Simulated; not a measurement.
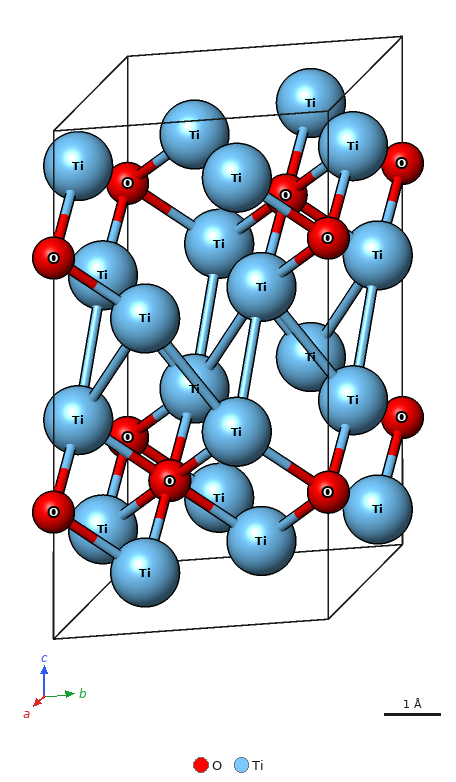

Fig. 1: The structure as given in the input (ball-and-stick view of the cell of the calculation, seen slightly off an axis). An atom can appear more than once, as a periodic image.

Run report: Ti3O, single-point calculation

System: Ti3O (P-31c, 16 atoms in the cell).
Method: DFT, PBE, plane waves, PAW, spin-polarised.

The structure derives from an entry of the Crystallography Open Database. Some settings of this run were made unusual or wrong on purpose.

**Input file**
```yaml
crystal:
  lattice:
    - [5.14999964, 0.0, 0.0]
    - [-2.57499982, 4.46003052, 0.0]
    - [0.0, 0.0, 9.56]
  atoms:
    - { symbol: O, position: [0.66666667, 0.33333333, 0.25] }
    - { symbol: O, position: [0.33333333, 0.66666667, 0.75] }
    - { symbol: O, position: [0.0, 0.0, 0.25] }
    - { symbol: O, position: [0.0, 0.0, 0.75] }
    - { symbol: Ti, position: [0.3333, 0.0001, 0.118], spin: 1.0 }
    - { symbol: Ti, position: [0.9999, 0.3332, 0.118], spin: 1.0 }
    - { symbol: Ti, position: [0.6668, 0.6667, 0.118], spin: -1.0 }
    - { symbol: Ti, position: [0.9999, 0.6667, 0.382], spin: -1.0 }
    - { symbol: Ti, position: [0.6668, 0.0001, 0.382], spin: -1.0 }
    - { symbol: Ti, position: [0.3333, 0.3332, 0.382], spin: 1.0 }
    - { symbol: Ti, position: [0.6667, 0.9999, 0.882], spin: 1.0 }
    - { symbol: Ti, position: [0.0001, 0.6668, 0.882], spin: 1.0 }
    - { symbol: Ti, position: [0.3332, 0.3333, 0.882], spin: -1.0 }
    - { symbol: Ti, position: [0.0001, 0.3333, 0.618], spin: -1.0 }
    - { symbol: Ti, position: [0.3332, 0.9999, 0.618], spin: -1.0 }
    - { symbol: Ti, position: [0.6667, 0.6668, 0.618], spin: 1.0 }
magnetization:
  spin_polarized: true
hamiltonian:
  xc: pbe
  pseudopotentials: { kind: paw }
basis:
  ecutwfc: 420
kpoints:
  mp_grid: { grid: [1, 1, 1] }
scf:
  occupations: { method: fermi_dirac, width: 0.03 }
  lower_state_search: "off"
  algorithm: density_mixing
  max_iter: 80
  mixing: {}
output:
  forces: true
  stress: true
```

Command:
```bash
dft run input.yaml --threads 2 --pin off --max-ram 5120MiB --backend cpu --events-out ev --progress --plain --runs-dir out
```

**The program's output**
```
Engine: dft, aarch64-unknown-linux-gnu
Pseudopotentials: kind: paw
Pseudopotential: O, paw, valence charge 6, recommended cutoff 420 eV (normal), O.paw
Pseudopotential: Ti, paw, valence charge 12, recommended cutoff 420 eV (normal), Ti.paw
Functional definition: PBE
  parameter kappa = 0.804
  parameter beta = 0.06672455060314922
  exchange = pbe_x(kappa = kappa, mu = beta*pi^2/3)
  correlation = pbe_c(beta = beta)
Crystal: 16 atoms, lattice volume = 219.585 Å³
Basis set: ecut = 420 eV, 4273 PW (Γ), exchange–correlation on 72×72×128 points (8 copies of the dense FFT grid, shifted against one another)
Bands: 108, of which v1, the nominal top of the filled ones, is band 84 counted from 1 (83 counted from 0)
Symmetry: 2 space group operations
Space group: P-1 (ITA 2), of the structure as read, at distance tolerance 6.0e-5 Å
Magnetic group: BNS 15.89 (UNI 96), of the structure as read, at distance tolerance 6.0e-5 Å
k-points: 1
Non-local potential: O, projectors of the file, l = 0: 2, l = 1: 2, l = 2: 1
Non-local potential: Ti, projectors of the file, l = 0: 3, l = 1: 2, l = 2: 3, l = 3: 1
PAW form: soft (Blöchl's): semilocal exchange-correlation on the pseudo side does not see the compensation charge
PAW one-centre angular grid: O, 110 points (default); XC on 64 Gauss nodes
PAW one-centre angular grid: Ti, 590 points (default); XC on 64 Gauss nodes
Initial density: superposition of atomic densities (chi_scale 0.1, normalization cell, long waves kept (reshape's long-wave potential 0.10 eV rms))
Starting moments: Σ|m| = 12 μB on 12 of 16 sites
Starting magnetic order: altermagnet, d-wave, bulk spin-momentum locking; spin-degenerate plane through Γ normal to [1 -1 0] of the run's lattice
Initial wavefunctions: pseudopotential atomic-orbital guess
Functional: x = pbe(κ = 0.804, μ = 0.2195149727645171), c = pbe(β = 0.06672455060314922)
SCF iter   1: F=—  HF=-32293.596106 eV  |F-HF|=—  |Δ(HF+E_count)|=         —  Δρ=9.28e-2 (↑9.28e-2 ↓9.28e-2)  dr2=1.12e2  dr2_m=3.34e0  M=0.000 μB ∫|m|=5.616 μB  β_m=0.30  ethr=3.10e-3  ⟨swp⟩=6.0  Hψ=844  notcnv=0
preconditioner: auto → Resta (q_TF=auto, 2.609 Å⁻¹)  ε∞=15.7  [insulator: Δε(μ)=0.120 eV  Ē_g=5.552 eV  σ=0.030 eV  W_gap=0.76  n_scr=66 (ndim 8)  ℏωp=21.3 eV  f_vac=0.000  D(μ)=18.85/eV (n_scr^D=220)  ε∞_Penn≈15.7]
spin=Collinear: Resta preconditioning applied to the charge; magnetization (m = ρ↑ − ρ↓) channel mixes plain (no charge-response kernel on spin).
SCF iter   2: F=—  HF=-32279.516800 eV  |F-HF|=—  |Δ(HF+E_count)|=    1.41e1  Δρ=4.32e-2 (↑4.32e-2 ↓4.32e-2)  dr2=2.36e1  dr2_m=2.22e0  M=-0.000 μB ∫|m|=4.713 μB  β_m=0.30  ethr=3.10e-3  ⟨swp⟩=3.0  Hψ=430  notcnv=0  defer=24
preconditioner: auto → Kerker (q_TF=auto, 2.609 Å⁻¹)  [metal: Δε(μ)=0.060 eV  Ē_g=6.345 eV  σ=0.030 eV  W_gap=0.46  n_scr=66 (ndim 8)  ℏωp=21.3 eV  f_vac=0.000  D(μ)=29.20/eV (n_scr^D=416)]
spin=Collinear: Kerker preconditioning applied to the charge; magnetization (m = ρ↑ − ρ↓) channel mixes plain (no charge-response kernel on spin).
SCF iter   3: F=—  HF=-32276.601085 eV  |F-HF|=—  |Δ(HF+E_count)|=    2.92e0  Δρ=3.15e-2 (↑3.15e-2 ↓3.15e-2)  dr2=9.80e0  dr2_m=1.29e0  M=0.000 μB ∫|m|=4.284 μB  β_m=0.30  ethr=3.10e-3  ⟨swp⟩=2.0  Hψ=336  notcnv=0  defer=24
SCF iter   4: F=—  HF=-32274.141507 eV  |F-HF|=—  |Δ(HF+E_count)|=    2.46e0  Δρ=2.12e-2 (↑2.12e-2 ↓2.12e-2)  dr2=5.40e-1  dr2_m=7.14e-1  M=-0.000 μB ∫|m|=3.971 μB  β_m=0.30  ethr=3.10e-3  ⟨swp⟩=4.0  Hψ=352  notcnv=0  defer=24
SCF iter   5: F=—  HF=-32274.151643 eV  |F-HF|=—  |Δ(HF+E_count)|=   1.01e-2  Δρ=1.61e-2 (↑1.61e-2 ↓1.61e-2)  dr2=1.75e-1  dr2_m=4.85e-1  M=0.000 μB ∫|m|=3.490 μB  β_m=0.30  ethr=3.21e-4  ⟨swp⟩=3.0  Hψ=350  notcnv=0  defer=24
SCF iter   6: F=—  HF=-32274.215742 eV  |F-HF|=—  |Δ(HF+E_count)|=   6.41e-2  Δρ=1.29e-2 (↑1.29e-2 ↓1.29e-2)  dr2=4.85e-2  dr2_m=3.22e-1  M=0.000 μB ∫|m|=3.121 μB  β_m=0.30  ethr=1.04e-4  ⟨swp⟩=4.0  Hψ=270  notcnv=0  defer=24
SCF iter   7: F=—  HF=-32274.266492 eV  |F-HF|=—  |Δ(HF+E_count)|=   5.08e-2  Δρ=1.05e-2 (↑1.05e-2 ↓1.05e-2)  dr2=1.77e-2  dr2_m=2.16e-1  M=0.000 μB ∫|m|=2.797 μB  β_m=0.30  ethr=2.89e-5  ⟨swp⟩=4.0  Hψ=286  notcnv=0  defer=24
SCF iter   8: F=—  HF=-32274.301152 eV  |F-HF|=—  |Δ(HF+E_count)|=   3.47e-2  Δρ=8.48e-3 (↑8.47e-3 ↓8.48e-3)  dr2=3.93e-3  dr2_m=1.44e-1  M=0.000 μB ∫|m|=2.531 μB  β_m=0.30  ethr=1.06e-5  ⟨swp⟩=5.0  Hψ=382  notcnv=0  defer=24
Mixer restart at iter 8: flushing history
spin-set hold released at iteration 8 (site moments contracting): the magnetisation degrees of freedom join the quasi-Newton model from the next iteration; the mixer history was flushed
SCF iter   9: F=—  HF=-32274.325254 eV  |F-HF|=—  |Δ(HF+E_count)|=   2.41e-2  Δρ=7.04e-3 (↑7.04e-3 ↓7.03e-3)  dr2=1.29e-3  dr2_m=9.94e-2  M=0.000 μB ∫|m|=2.285 μB  β_m=0.49  ethr=2.34e-6  ⟨swp⟩=3.0  Hψ=292  notcnv=0  defer=24
SCF iter  10: F=—  HF=-32274.386771 eV  |F-HF|=—  |Δ(HF+E_count)|=   6.15e-2  Δρ=3.28e-3 (↑3.21e-3 ↓3.28e-3)  dr2=5.30e-2  dr2_m=1.45e-2  M=0.000 μB ∫|m|=1.360 μB  β_m=0.53  ethr=7.68e-7  ⟨swp⟩=5.0  Hψ=492  notcnv=0  defer=24
SCF iter  11: F=—  HF=-32274.396119 eV  |F-HF|=—  |Δ(HF+E_count)|=   9.35e-3  Δρ=1.26e-3 (↑1.26e-3 ↓1.25e-3)  dr2=4.27e-3  dr2_m=2.63e-3  M=-0.000 μB ∫|m|=0.902 μB  β_m=0.66  ethr=7.68e-7  ⟨swp⟩=3.0  Hψ=470  notcnv=0  defer=24
SCF iter  12: F=—  HF=-32274.401708 eV  |F-HF|=—  |Δ(HF+E_count)|=   5.59e-3  Δρ=8.36e-4 (↑8.36e-4 ↓8.32e-4)  dr2=1.80e-3  dr2_m=1.15e-3  M=-0.000 μB ∫|m|=0.662 μB  β_m=0.83  ethr=7.68e-7  ⟨swp⟩=3.0  Hψ=388  notcnv=0  defer=24
SCF iter  13: F=—  HF=-32274.405259 eV  |F-HF|=—  |Δ(HF+E_count)|=   3.55e-3  Δρ=8.56e-4 (↑8.52e-4 ↓8.56e-4)  dr2=8.14e-3  dr2_m=4.60e-4  M=0.000 μB ∫|m|=0.464 μB  β_m=0.69  ethr=7.68e-7  ⟨swp⟩=3.0  Hψ=419  notcnv=0  defer=24  recentre
SCF iter  14: F=—  HF=-32274.405785 eV  |F-HF|=—  |Δ(HF+E_count)|=   5.26e-4  Δρ=3.09e-4 (↑3.08e-4 ↓3.09e-4)  dr2=1.51e-4  dr2_m=1.65e-4  M=0.000 μB ∫|m|=0.340 μB  β_m=0.85  ethr=7.68e-7  ⟨swp⟩=4.0  Hψ=448  notcnv=0  defer=24
SCF iter  15: F=—  HF=-32274.406189 eV  |F-HF|=—  |Δ(HF+E_count)|=   4.04e-4  Δρ=2.19e-4 (↑2.19e-4 ↓2.17e-4)  dr2=1.73e-5  dr2_m=9.19e-5  M=0.000 μB ∫|m|=0.240 μB  β_m=0.92  ethr=8.98e-8  ⟨swp⟩=3.0  Hψ=372  notcnv=0  defer=24
SCF iter  16: F=—  HF=-32274.406520 eV  |F-HF|=—  |Δ(HF+E_count)|=   3.31e-4  Δρ=1.47e-4 (↑1.18e-4 ↓1.47e-4)  dr2=1.97e-5  dr2_m=3.13e-5  M=0.000 μB ∫|m|=0.123 μB  β_m=0.96  ethr=1.03e-8  ⟨swp⟩=3.0  Hψ=428  notcnv=0  defer=24
SCF iter  17: F=—  HF=-32274.406614 eV  |F-HF|=—  |Δ(HF+E_count)|=   9.43e-5  Δρ=1.31e-4 (↑1.31e-4 ↓4.90e-5)  dr2=8.97e-5  dr2_m=8.15e-6  M=-0.000 μB ∫|m|=0.047 μB  β_m=0.98  ethr=1.03e-8  ⟨swp⟩=3.0  Hψ=406  notcnv=0  defer=24
SCF iter  18: F=—  HF=-32274.406642 eV  |F-HF|=—  |Δ(HF+E_count)|=   2.76e-5  Δρ=1.43e-4 (↑9.90e-5 ↓1.43e-4)  dr2=2.23e-4  dr2_m=2.60e-6  M=0.000 μB ∫|m|=0.020 μB  β_m=0.76  ethr=1.03e-8  ⟨swp⟩=2.5  Hψ=382  notcnv=0  defer=24
SCF iter  19: F=—  HF=-32274.406631 eV  |F-HF|=—  |Δ(HF+E_count)|=   1.06e-5  Δρ=5.91e-5 (↑3.79e-5 ↓5.91e-5)  dr2=2.90e-5  dr2_m=1.22e-6  M=0.000 μB ∫|m|=0.011 μB  β_m=0.88  ethr=1.03e-8  ⟨swp⟩=3.5  Hψ=397  notcnv=0  defer=24
SCF iter  20: F=—  HF=-32274.406635 eV  |F-HF|=—  |Δ(HF+E_count)|=   3.70e-6  Δρ=5.55e-5 (↑5.43e-5 ↓5.55e-5)  dr2=4.71e-5  dr2_m=3.35e-7  M=-0.000 μB ∫|m|=0.005 μB  β_m=0.63  ethr=1.03e-8  ⟨swp⟩=2.5  Hψ=330  notcnv=0  defer=24
SCF iter  21: F=—  HF=-32274.406632 eV  |F-HF|=—  |Δ(HF+E_count)|=   2.71e-6  Δρ=1.34e-5 (↑1.34e-5 ↓1.12e-5)  dr2=1.47e-6  dr2_m=1.19e-7  M=-0.000 μB ∫|m|=0.004 μB  β_m=0.63  ethr=1.03e-8  ⟨swp⟩=2.0  Hψ=232  notcnv=0  defer=24
SCF iter  22: F=—  HF=-32274.406632 eV  |F-HF|=—  |Δ(HF+E_count)|=   2.67e-7  Δρ=8.04e-6 (↑8.04e-6 ↓6.86e-6)  dr2=5.36e-7  dr2_m=4.49e-8  M=-0.000 μB ∫|m|=0.002 μB  β_m=0.60  ethr=8.72e-10  ⟨swp⟩=2.0  Hψ=258  notcnv=0  defer=24
iter 23 did not close the SCF: its close was put off for a magnetic moment that had not settled (scf_convergence_deferred on its scf_iter line)
SCF iter  23: F=-32274.406632 eV  HF=-32274.406632 eV  |F-HF|=4.90e-8  |Δ(HF+E_count)|=   7.37e-8  Δρ=4.12e-6 (↑3.84e-6 ↓4.12e-6)  dr2=9.62e-8  dr2_m=1.85e-8  M=-0.000 μB ∫|m|=0.001 μB  β_m=0.66  ethr=5.95e-11  ⟨swp⟩=2.0  Hψ=623  notcnv=0
SCF iter  24: F=—  HF=-32274.406632 eV  |F-HF|=—  |Δ(HF+E_count)|=   5.25e-8  Δρ=3.32e-6 (↑3.32e-6 ↓3.26e-6)  dr2=1.07e-7  dr2_m=7.52e-9  M=-0.000 μB ∫|m|=0.001 μB  β_m=0.59  ethr=5.73e-11  ⟨swp⟩=2.0  Hψ=260  notcnv=0  defer=24
iter 25 did not close the SCF: its close was put off for a magnetic moment that had not settled (scf_convergence_deferred on its scf_iter line)
SCF iter  25: F=-32274.406632 eV  HF=-32274.406632 eV  |F-HF|=1.60e-8  |Δ(HF+E_count)|=   1.43e-8  Δρ=1.86e-6 (↑1.86e-6 ↓1.71e-6)  dr2=2.44e-8  dr2_m=3.29e-9  M=-0.000 μB ∫|m|=0.001 μB  β_m=0.60  ethr=5.73e-11  ⟨swp⟩=2.0  Hψ=480  notcnv=0
iter 26 did not close the SCF: its close was put off for a magnetic moment that had not settled (scf_convergence_deferred on its scf_iter line)
SCF iter  26: F=-32274.406632 eV  HF=-32274.406632 eV  |F-HF|=4.96e-9  |Δ(HF+E_count)|=   1.04e-8  Δρ=1.02e-6 (↑1.02e-6 ↓9.43e-7)  dr2=7.40e-9  dr2_m=9.58e-10  M=-0.000 μB ∫|m|=0.000 μB  β_m=0.57  ethr=1.45e-11  ⟨swp⟩=1.0  Hψ=605  notcnv=0
iter 27 did not close the SCF: its close was put off for a magnetic moment that had not settled (scf_convergence_deferred on its scf_iter line)
SCF iter  27: F=-32274.406632 eV  HF=-32274.406632 eV  |F-HF|=3.24e-10  |Δ(HF+E_count)|=   3.04e-9  Δρ=4.33e-7 (↑4.33e-7 ↓4.04e-7)  dr2=8.48e-10  dr2_m=2.50e-10  M=-0.000 μB ∫|m|=0.000 μB  β_m=0.65  ethr=4.40e-12  ⟨swp⟩=1.0  Hψ=482  notcnv=0
SCF iter  28: F=-32274.406632 eV  HF=-32274.406632 eV  |F-HF|=1.40e-9  |Δ(HF+E_count)|=  8.99e-10  Δρ=4.05e-7 (↑3.34e-7 ↓4.05e-7)  dr2=1.63e-9  dr2_m=8.23e-11  M=-0.000 μB ∫|m|=0.000 μB  ethr=1.00e-12  ⟨swp⟩=1.0  Hψ=482  notcnv=0
WARN: the starting moments were not kept: the SCF closed with an absolute magnetisation of 1.3e-4 μB, where they sum to 12 μB in size (12 sites). That is at most 0.1 of that sum. Measured as dr2_m measures the in/out step, that magnetisation stands 5.4e-10 eV from none, at or under the dr2_threshold of 1.0e-7 eV: it is no larger than a step whose dr2_m would equal this threshold. The system may hold no moment; this SCF shows only that its start led to no more than that. To try another start: raise the starting moments (crystal.atoms[].spin, magnetization.per_species, magnetization.initial_magnetization, or on a non-collinear deck that types none of these the spinor_matrix: blocks that start its atoms; where the total moment is fixed, keep their sum and leave initial_magnetization as it is; typed ones take the place of any that the run laid by itself, positive ones on a crystal's lanthanoids without a Hubbard term where scf.initial_density.shell_occupations: [] is typed) or, if the notice of its spin-set hold's release reads "site moments contracting" or "site moments show no strong build", lengthen the hold (scf.mixing.spin_hold: { on: { confirm: 4 } }). Each may lead to a state that holds a moment. A second SCF, from the converged charge density, with the starting moments and any scf.initial_density.shell_occupations laid on it anew, would have followed, and was not run: the deck does not ask for one (magnetization.retry_lost_moments is false, the default). To let it run, set magnetization.retry_lost_moments: true and run the deck again, where that key's refused combinations let it; where memory then withholds it, that run's warning says so.
SCF 1 converged in 28 iterations: F = -32274.406632 eV  dr2 = 1.63e-9
  greatest PAW one-centre occupation: 0.999 electrons in one spin orbital (limit 2), on the Ti atom at site 13 (counted from 0), in its partial waves of l = 0
```

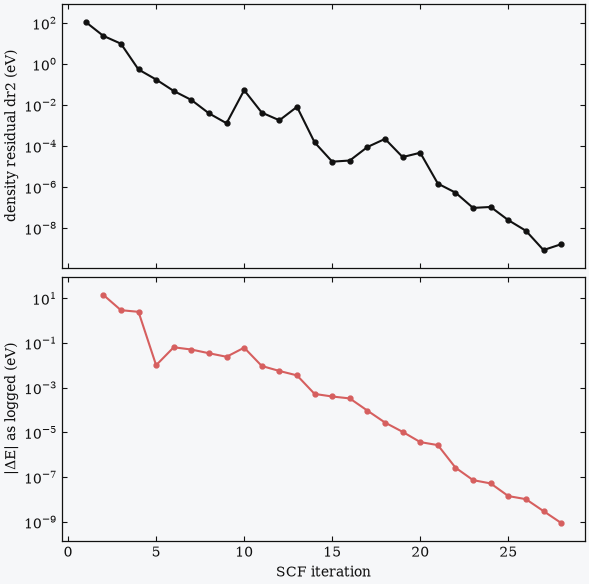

Fig. 2: Convergence of the self-consistent field: density residual dr2 and size of the energy change against the SCF iteration. The residual falls unevenly and jumps up by a factor of two or more 4 times on the way down.

```
SCF converged after 28 iterations
Magnetization: -0.0000 μB (84.0000 up, 84.0000 down)
Absolute magnetization: 0.0001 μB (∫|ρ↑−ρ↓|, with the PAW one-centre terms)
Spin contamination: 0.0000 ħ² per cell (⟨S²⟩ above its minimum at these occupations)
Per-site moments (μB) at R_I (Å): [(4.71781722924906e-10, 0.8788086715765352), (4.717816752455771e-10, 0.8788086715765348), (-1.2495409454440494e-9, 0.8787230872118873), (-1.2495409561381013e-9, 0.8787230872118872), (-4.789292992977423e-6, 0.8787230872118873), (3.1468241517909277e-6, 0.878723087430433), (-3.1627746706174187e-6, 0.8787230874305645), (4.388782573970231e-6, 0.8787230874305645), (-3.2006373427760707e-6, 0.8787230872118873), (3.6175620163338764e-6, 0.878723087430433), (-4.789292993058885e-6, 0.8787230872118873), (3.146824151792947e-6, 0.8787230874304333), (-3.1627746705213884e-6, 0.8787230874305643), (4.388782573927207e-6, 0.8787230874305643), (-3.2006373427161444e-6, 0.8787230872118872), (3.6175620162462373e-6, 0.8787230874304333)]
Free energy (F): -32274.406632 eV
Harris-Foulkes:  -32274.406632 eV  (|F-HF|=1.40e-9)
Internal energy: -32274.376891 eV  (E = F + TS)
E sigma→0 (E₀):  -32274.391762 eV
Entropy (-TS):   -0.029741 eV (-1.859 meV/atom)
Fermi energy:    14.224530 eV
--- Per-component energies (eV) ---
  E_band       = -1745.028886
  E_kinetic    = 3980.579735
  E_local      = -10648.573519  (includes V_loc(G=0)·N_el)
  E_nonlocal   = 285.120359
  E_hartree    = 4337.433513
  E_xc         = -1470.127029
  E_vxc        = -1847.629851  (∫ρ·V_xc dr)
  E_paw        = -13202.235663  (= ΣΔE_a)
  E_vpaw       = -2189.403637  (= ΣTr[D̂ρ^β])
  E_aug_tail   = 0.010943  (compensation charges beyond the density's cutoff)
  E_ewald      = -15556.585230
  E_smearing   = -0.029741  (= −TS)
  E_closure    = -0.000000  (closes the sum)
  Σ components = -32274.406632   (vs F -32274.406632, Δ=0.00e0)
--- Forces (eV/Å), atoms counted from 1 ---
  atom   1  O     -0.00000580    -0.00001348     0.00000695
  atom   2  O      0.00000580     0.00001348    -0.00000695
  atom   3  O      0.00000126     0.00000415     0.00000802
  atom   4  O     -0.00000126    -0.00000415    -0.00000802
  atom   5  Ti    -0.14229256    -0.01744078    -1.27348024
  atom   6  Ti     0.08624411    -0.11449867    -1.27348325
  atom   7  Ti     0.05604691     0.13193672    -1.27348690
  atom   8  Ti    -0.05604186     0.13193300     1.27348106
  atom   9  Ti     0.14229106    -0.01743568     1.27347561
  atom  10  Ti    -0.08625000    -0.11450052     1.27347343
  atom  11  Ti     0.14229256     0.01744078     1.27348024
  atom  12  Ti    -0.08624411     0.11449867     1.27348325
  atom  13  Ti    -0.05604691    -0.13193672     1.27348690
  atom  14  Ti     0.05604186    -0.13193300    -1.27348106
  atom  15  Ti    -0.14229106     0.01743568    -1.27347561
  atom  16  Ti     0.08625000     0.11450052    -1.27347343
  max |Σ_I F_I| component: 4.44e-16 eV/Å
--- Stress (GPa, compression-positive) ---
        2.944538       0.000004      -0.000001
        0.000004       2.944522       0.000001
       -0.000001       0.000001       3.986759
  P = ⅓ Tr σ = 3.2919 GPa (32.919 kbar)
```

**Outcome**

- outcome: converged
- space group (tolerance 0.01 Å): P-31c (163)
- electrons treated: 168
- free energy: −32274.4066 eV
- Fermi energy: 14.225 eV
- net moment of the cell: 0.00 μB
- integrated absolute moment: 0.00 μB
- pressure: 3.29 GPa
- largest force (length of the vector): 1.282 eV/Å
- hardware: 2 threads of Arm Neoverse V1, 24 GiB of memory available, shared host
- wall time: 6.8 s (CPU time 13 s)
- peak memory: 0.44 GiB

**Diagnosis**

Some settings of this run were drawn to be unusual or wrong. It converged; results that depend on the unusual settings are not reference values. The program warns: starting moments were lost or changed.
